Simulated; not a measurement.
HfO$_{2}$

```
Hf O
1.0
     5.08032    0.00000    0.00000
     0.00000    5.16487    0.00000
     0.00000    0.00000    4.89088
Hf O
4 8
Direct
  0.22259 0.78180 0.27207
  0.72259 0.71820 0.72793
  0.77741 0.21820 0.27207
  0.27741 0.28180 0.72793
  0.18682 0.16365 0.10453
  0.68682 0.33635 0.89547
  0.81318 0.83635 0.10453
  0.31318 0.66365 0.89547
  0.00000 0.50000 0.48905
  0.50000 0.00000 0.51095
  0.00000 0.00000 0.57562
  0.50000 0.50000 0.42438
```

Space group P2₁2₁2; a structure from a database of computed crystals, not necessarily the ambient phase; computed pressure about −6 GPa in this cell.

All numbers below come from Kohn-Sham DFT of a periodic cell, LDA, spin-orbit coupling, built-in PAW.

The density is the valence pseudo-density of a PAW calculation; it isn't the true density close to the nuclei.

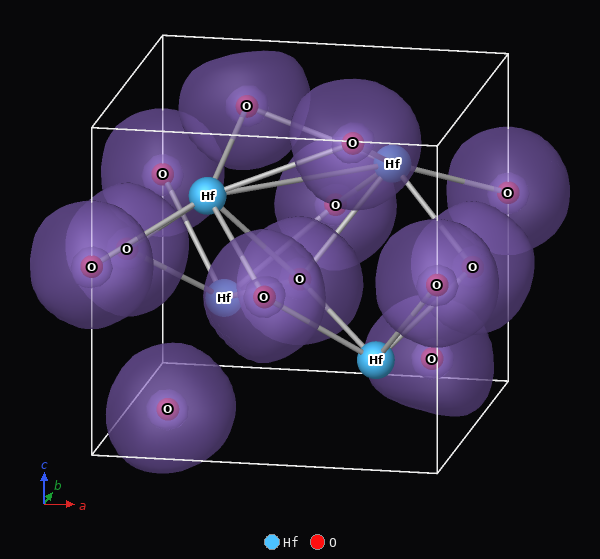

Figure 1. Isosurface of the ELF at 0.6 (purple), seen slightly off an axis. Core shells and regions of very low density are left out. Sticks mark near contacts.

Identify the bonds, lone pairs and shells in this picture.

The ELF exceeds this value in eight regions wrapped around O (the valence shell of each), counted in one cell of 12 atoms. Regions shared between cells count once. Profiles from the grid: Hf–O (1.99 Å): the ELF peaks at about 0.80 in the valence shell of O, 0.6 Å from its nucleus, and drops to about 0.20 between the two atoms: no localised pair shows between them. Hf–Hf (3.19 Å): the ELF is about 0.10 at the midpoint; no localised pair shows between them.

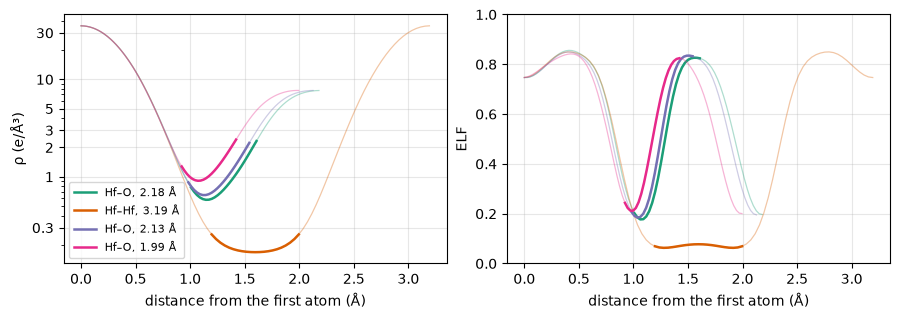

Figure 2. Valence charge density (pseudo) and electron localisation function along straight lines between neighbouring atoms. Thin, pale parts lie inside the atomic spheres.

Compare the contacts.

Hf–O (2.18 Å): the density is about 0.61 e/Å³ at the midpoint; the ELF peaks at about 0.85 in the valence shell of O, 0.6 Å from its nucleus, and drops to about 0.20 between the two atoms (no shared electron pair shows on this line).
Hf–Hf (3.19 Å): ρ at the midpoint is about 0.17 e/Å³; the ELF is about 0.10 at the midpoint (no shared electron pair shows on this line).
Hf–O (2.13 Å): ρ is about 0.69 e/Å³ halfway; the ELF peaks at about 0.85 in the valence shell of O, 0.6 Å from its nucleus, and drops to about 0.20 between the two atoms; no localised pair shows between them.
Hf–O (1.99 Å): ρ is about 1 e/Å³ halfway; the ELF peaks at about 0.80 in the valence shell of O, 0.6 Å from its nucleus, and drops to about 0.20 between the two atoms: no shared electron pair shows on this line.

Does the calculation make it a metal, or give it a gap?

It is gapped, with a Kohn–Sham gap of 3.7 eV on the k-point mesh, an upper bound to the gap of this method.

Time and hardware: the LDA band structure with spin-orbit coupling behind this (12 atoms in its input) needed 9.2 min of wall time on 4 threads of Arm Neoverse V2, with a peak memory of 4.1 GiB. The command was `dft run input.yaml --threads 4 --pin off --max-ram 11264MiB --backend cpu --events-out ev --progress --plain --runs-dir out`. The host was shared with other jobs. The program was a development build.
